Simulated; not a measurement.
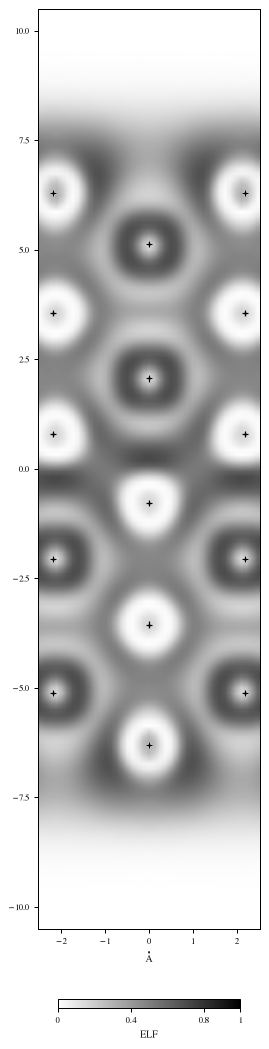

The electron localisation function on a plane through atoms (crosses mark nuclei in the plane).

Theory: DFT PBE, scalar-relativistic, plane waves, PAW.

Candidates:
A. Al3Ru2 (slab), a = 3.10 Å, b = 3.10 Å, c = 27.75 Å, α = 90.00°, β = 90.00°, γ = 90.00°. Computed without spin polarisation.
B. SnS2, a = 3.70 Å, b = 3.70 Å, c = 13.97 Å, α = 90.00°, β = 90.00°, γ = 120.00°. Space group P6₃mc; a cell that goes back to a database of computed crystals (as listed there, or changed since), not necessarily the ambient phase.
C. TaRu, a = 2.89 Å, b = 3.29 Å, c = 3.40 Å, α = 90.53°, β = 103.34°, γ = 96.33°. Space group P-1; computed pressure about 16 GPa in this cell; computed without spin polarisation.

**Which system is this?**

Candidate A: Al3Ru2 on the (110) plane of the calculation cell, a cut from vacuum to vacuum, which holds Al and Ru. Al–Ru (2.49 Å): the ELF is about 0.40 at the midpoint. Al–Al (2.70 Å): the ELF reaches about 0.55 near the midpoint.

Cost: 3 timed runs behind this (inputs of 2 to 10 atoms) took 15 s to 3 min of wall time each, on one thread of AMD EPYC 7R43 (Zen 3) or Intel Xeon 6975P-C (Granite Rapids). The hosts were shared, so the times are rough. The program was a development build.
